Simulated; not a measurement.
## Electronic structure of Gd2CdPd2 in real space

Input

```
crystal:
  lattice:
    - [0.0, 0.0, 7.5699058804]
    - [0.0, -7.7827468785, 3.7849529402]
    - [7.7827468785, 0.0, 3.7849529402]
  atoms:
    - { symbol: Cd, position: [0.0, 0.0, 0.0] }
    - { symbol: Cd, position: [0.5, 0.0, 0.0] }
    - { symbol: Cd, position: [0.0, 0.5, 0.5] }
    - { symbol: Cd, position: [0.5, 0.5, 0.5] }
    - { symbol: Pd, position: [0.8787060618, 0.8712939382, 0.3712939382] }
    - { symbol: Pd, position: [0.3787060618, 0.8712939382, 0.3712939382] }
    - { symbol: Pd, position: [0.75, 0.6287060618, 0.8712939382] }
    - { symbol: Pd, position: [0.25, 0.6287060618, 0.8712939382] }
    - { symbol: Pd, position: [0.25, 0.3712939382, 0.1287060618] }
    - { symbol: Pd, position: [0.75, 0.3712939382, 0.1287060618] }
    - { symbol: Pd, position: [0.1212939382, 0.1287060618, 0.6287060618] }
    - { symbol: Pd, position: [0.6212939382, 0.1287060618, 0.6287060618] }
    - { symbol: Gd, position: [0.5, 0.1722633868, 0.3277366132], spin: 7.68 }
    - { symbol: Gd, position: [1.0, 0.1722633868, 0.3277366132], spin: 7.68 }
    - { symbol: Gd, position: [0.1722633868, 0.3277366132, 0.8277366132], spin: 7.68 }
    - { symbol: Gd, position: [0.6722633868, 0.3277366132, 0.8277366132], spin: 7.68 }
    - { symbol: Gd, position: [0.3277366132, 0.6722633868, 0.1722633868], spin: 7.68 }
    - { symbol: Gd, position: [0.8277366132, 0.6722633868, 0.1722633868], spin: 7.68 }
    - { symbol: Gd, position: [0.0, 0.8277366132, 0.6722633868], spin: 7.68 }
    - { symbol: Gd, position: [0.5, 0.8277366132, 0.6722633868], spin: 7.68 }
basis:
  ecutwfc: 420
kpoints:
  mp_grid: { grid: [4, 4, 4] }
hamiltonian:
  xc: pbe
scf:
  occupations: { method: gaussian, width: 0.05 }
  lower_state_search: "off"
output:
  forces: true
  stress: true
  eigenvalues: true
  populations: true
  write_density: true
  write_potential: true
  elf: true
  volumetric_format: npy
magnetization:
  spin_polarized: true
```

Launched as:

```sh
dft run input.yaml --threads 8 --pin off --max-ram 14336MiB --backend cpu --events-out ev --progress --plain --runs-dir out
```

Space group P4/mbm; a cell that goes back to a database of computed crystals (as listed there, or changed since), not necessarily the ambient phase; spin-polarised.

The calculation used DFT PBE, scalar-relativistic, plane waves, PAW.

In a PAW calculation such maps are meaningful between the atoms, not at the nuclei.

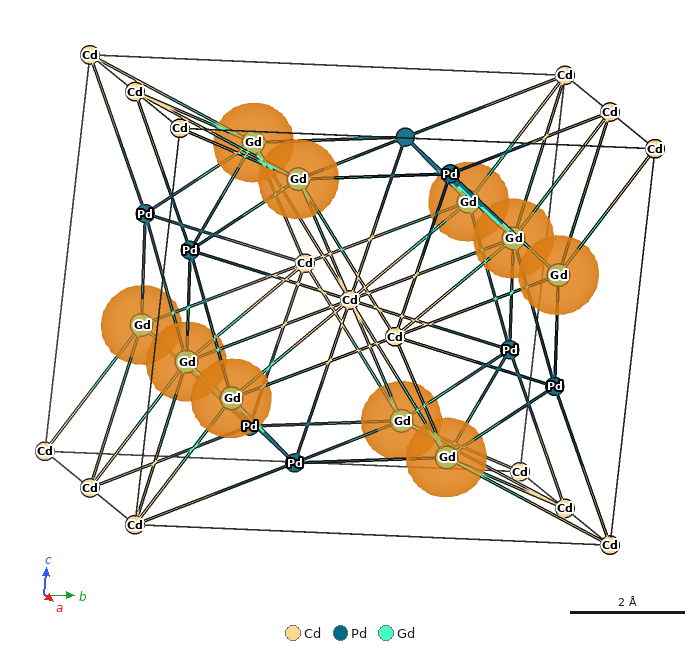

Figure 1. Isosurface of the spin density at +1 e/Å³ (orange), seen slightly off an axis. Sticks mark near contacts.

Describe the spin distribution.

The largest spin moments sit on Gd: +7.0 μB (×8) in one cell of 20 atoms: parallel moments (a ferromagnetic arrangement) in this solution. The cell of the calculation (20 atoms) carries 57.7 μB of net spin moment.

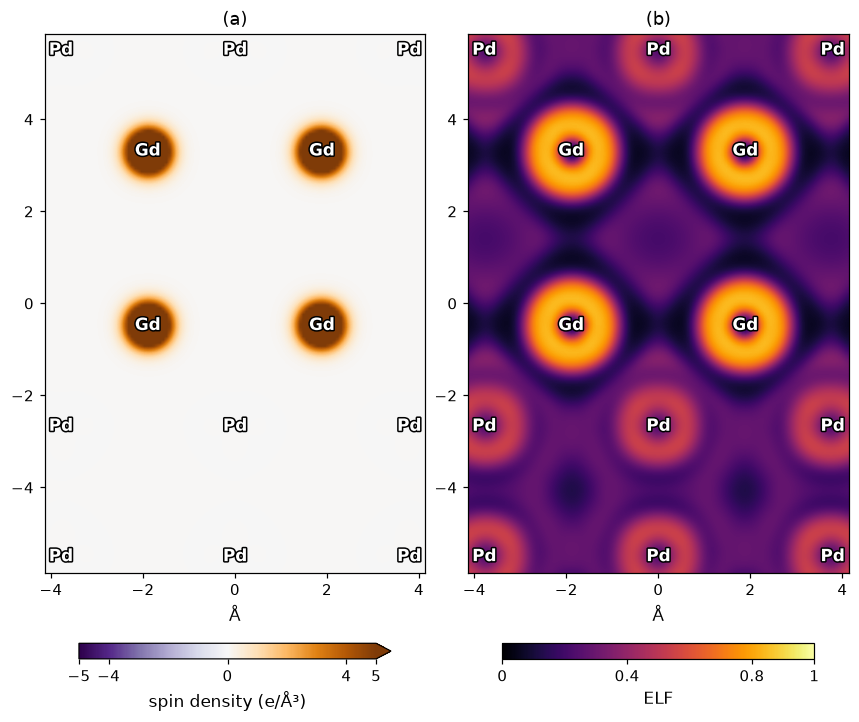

Figure 2. (a) spin density (up minus down); (b) ELF on the (011̄) plane of the calculation cell.

Interpret the plot.

Atoms in the plane: Pd and Gd.
Pd–Pd (2.83 Å): the ELF is about 0.20 at the midpoint (no localised pair shows between them).
Gd–Pd (2.89 Å): the ELF is about 0.20 at the midpoint (no shared electron pair shows on this line).
The features right at Pd and Gd lie inside the PAW spheres, where the map follows smoothed inner orbitals and isn't to be read closely.

Metal or insulator at this level of theory?

It is metallic or semimetallic at this level of theory: no gap opens.

The PBE single point behind this (20 atoms in its input) took 34 s (wall time) on 8 threads of Intel Xeon 6975P-C (Granite Rapids), with a peak memory of 5.2 GiB. The host was shared with other jobs. The program was a development build.
